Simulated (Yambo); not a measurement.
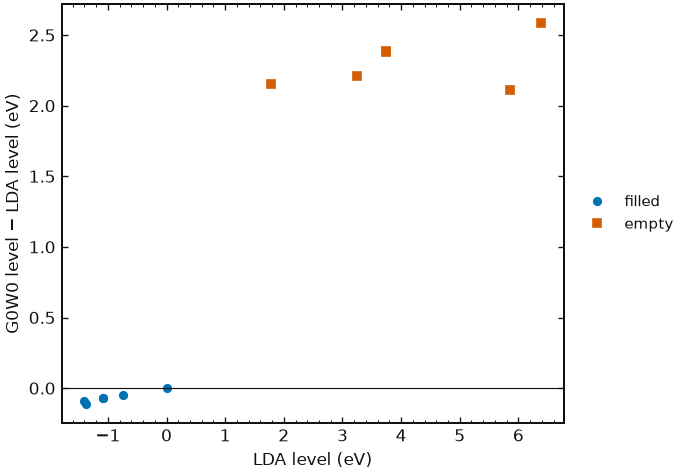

Change of each level from LDA to G0W0 against its LDA energy, both sets counted from their own valence top.

System: SrC₂, space group I4/mmm, 3 atoms in the primitive cell; a = 4.114 Å, c = 6.766 Å (tetragonal axes). Starting point: LDA, PseudoDojo 0.4.1 SR LDA standard, no spin polarisation, no spin-orbit coupling, 4×4×4 k mesh, 1116 eV cutoff, fixed occupations (Yambo). Many-body step: G0W0 with frequency dependence of W plasmon pole, bands in the response 89, bands in the self-energy 89, cutoff of the response matrix 18 Ry and cutoff of exchange and Vxc 82 Ry.

Question: By how much does the gap open?

Answer: Over the k points that were corrected, the smallest gap goes from 1.78 eV in LDA (Z to X) to 3.94 eV in G0W0 (Z to X), a change of +2.16 eV (+121 %).

Question: Is the correction a rigid shift of the empty levels?

Answer: Counted from the valence top, the lowest empty level moves by +2.16 eV at X, +2.20 eV at Z and +2.38 eV at Γ: a spread of 0.22 eV on a mean of 2.25 eV, so one scissor shift describes this level only roughly. Only two empty levels a point were corrected, so a higher one could drop under them.

Question: What are the quasiparticle weights at the band edges?

Answer: The quasiparticle weight (renormalisation factor) lies between 0.77 and 0.85 for the top filled and first empty levels.

| k point | LDA direct gap (eV) | G0W0 direct gap (eV) |
| --- | --- | --- |
| X | 2.52 | 4.73 |
| Z | 3.25 | 5.46 |
| Γ | 4.82 | 7.26 |

The k mesh is coarse (spacing up to 0.54 Å⁻¹), so the values aren't converged. The screening block or the number of bands is too small for a converged GW gap. Bands, cutoffs and mesh are finite, so these values aren't at the basis limit.

The Yambo run behind this (3 atoms in its input) needed 23 min of wall time on one thread of Arm Neoverse V1. The host was shared with other jobs. The ground-state run before it isn't counted.
